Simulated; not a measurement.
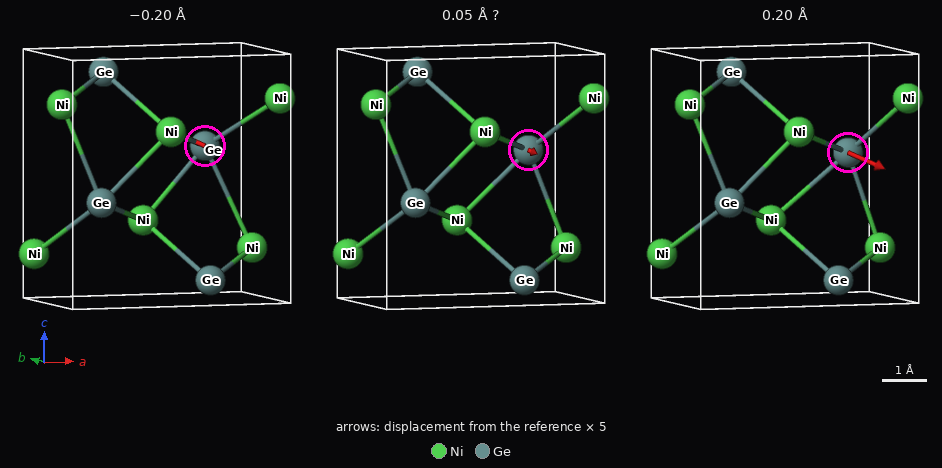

A crystal of NiGe (Pnma): a Ge atom (one in each cell of 8 atoms) is moved towards the nearest copy of atom 6 (Ge) at 2.827 Å, all else fixed. The picture is a ball-and-stick view of the cell of the calculation, seen from a free direction. The ringed atoms are those of the scanned coordinate. Red arrows: displacements from the reference.

Method: DFT PBEsol, scalar-relativistic, plane waves, PAW. Settings: plane-wave cutoff 420 eV; k-point mesh 8 × 12 × 8; occupations gaussian; smearing width 0.15 eV; no spin polarisation. Energies (free energies at the smearing named) are counted from the relaxed crystal.

| displacement (Å) | energy change (meV/cell) |
| --- | --- |
| −0.20 | 179.5 |
| −0.10 | 42.4 |
| 0.00 | 0.0 |
| 0.05 | ? |
| 0.15 | 94.6 |
| 0.20 | 168.0 |

**Fill in the missing row.**

A straight line between the two neighbours gives 31.5 meV/cell. A cubic through the four nearest rows (−0.10, 0.00, 0.15, 0.20) gives, with Lagrange weights, (−0.1000)(42.4) + (0.7500)(0.0) + (0.6000)(94.6) + (−0.2500)(168.0) = 10.5 meV/cell. The calculation gives 10.8 meV/cell, so the cubic is 0.3 meV/cell too low and the straight line 20.7 meV/cell too high, as the curve bends upwards here.

The whole profile:

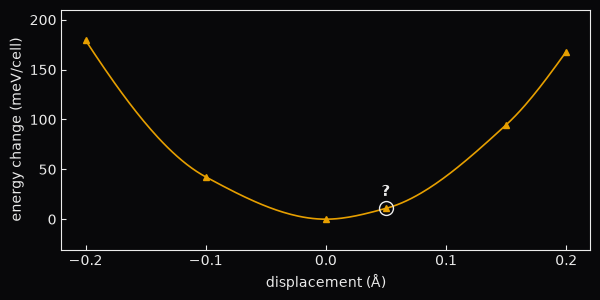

Limits of the set-up: an element that often carries a moment was run without spin polarisation.

Cost: 6 of the runs behind this (PBEsol single point; inputs of 8 atoms) took 46 to 78 s of wall time each (median 48 s), on 2 threads of AMD EPYC 9R45 (Zen 5) or Intel Xeon Platinum 8259CL (Skylake/Cascade Lake). Launch command: `dft run input.yaml --threads 2 --pin off --max-ram 5120MiB --backend cpu --events-out ev --progress --plain --runs-dir out`. The hosts were shared, and the program was a development build.
